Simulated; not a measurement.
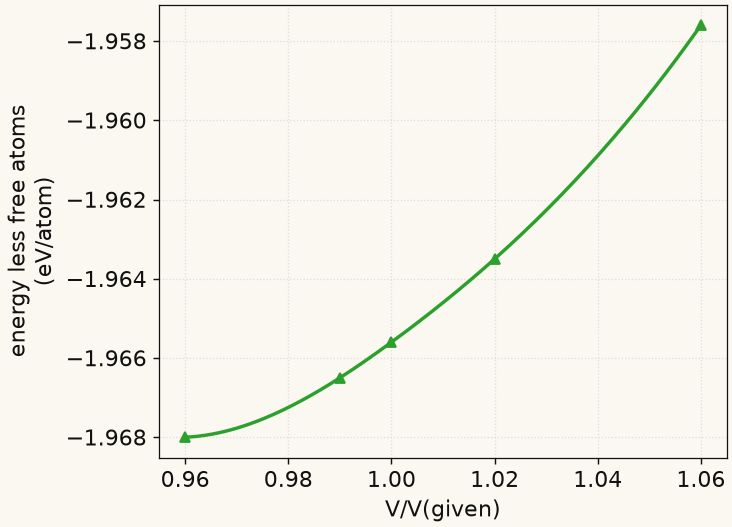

The picture above shows the energy less free atoms against V/V(given) for Li, space group P6_3/mmc (No. 194).

Structure:
```xyz
2
Lattice="3.1110 0.0000 0.0000 -1.5555 2.6942 0.0000 0.0000 0.0000 5.0930" Properties=species:S:1:pos:R:3 pbc="T T T"
Li    0.0000    1.7961    1.2732
Li    1.5555    0.8981    3.8197
```

Method: periodic Kohn-Sham DFT of a crystal at fixed atoms, scaled to the stated factor times the given cell; pressure positive in compression, energy less spherical unpolarised free atoms. Level: PBEsol.

```csv
setting,value
method,all-electron LAPW
relativity,scalar
k mesh,15×15×8
occupations,Fermi–Dirac
smearing width,0.03 eV
basis error target,0.25 (meV/atom)
nucleus,Gaussian
```

V(given) is 21.34 Å³/atom.

From this curve and the settings, what does the calculation give for the pressure at the same points?

The pressure falls from −0.190 GPa at V/V(given) 0.96 to −1.281 GPa at 1.06.

| V/V(given) | pressure (GPa) |
| --- | --- |
| 0.96 | −0.190 |
| 0.99 | −0.570 |
| 1.00 | −0.686 |
| 1.02 | −0.902 |
| 1.06 | −1.281 |

Keep in mind: the volumes run don't bracket the minimum of the energy, so any equilibrium value is extrapolated; the atomic fractions, and in a volume scan the shape, are frozen while scaling, which makes layered, chain and framework solids too stiff.

Timing: 5 timed runs behind this (inputs of 2 atoms) took 2.1 to 5.3 s of wall time each (median 2.8 s), on one thread of Intel Xeon 6975P-C (Granite Rapids) or Intel Xeon Platinum 8488C (Sapphire Rapids). Launch command: `dft run input.yaml --threads 1 --pin off --max-ram 3072MiB --backend cpu --events-out ev --progress --plain --runs-dir out`. The hosts were shared, so the times are rough. The program was a development build.
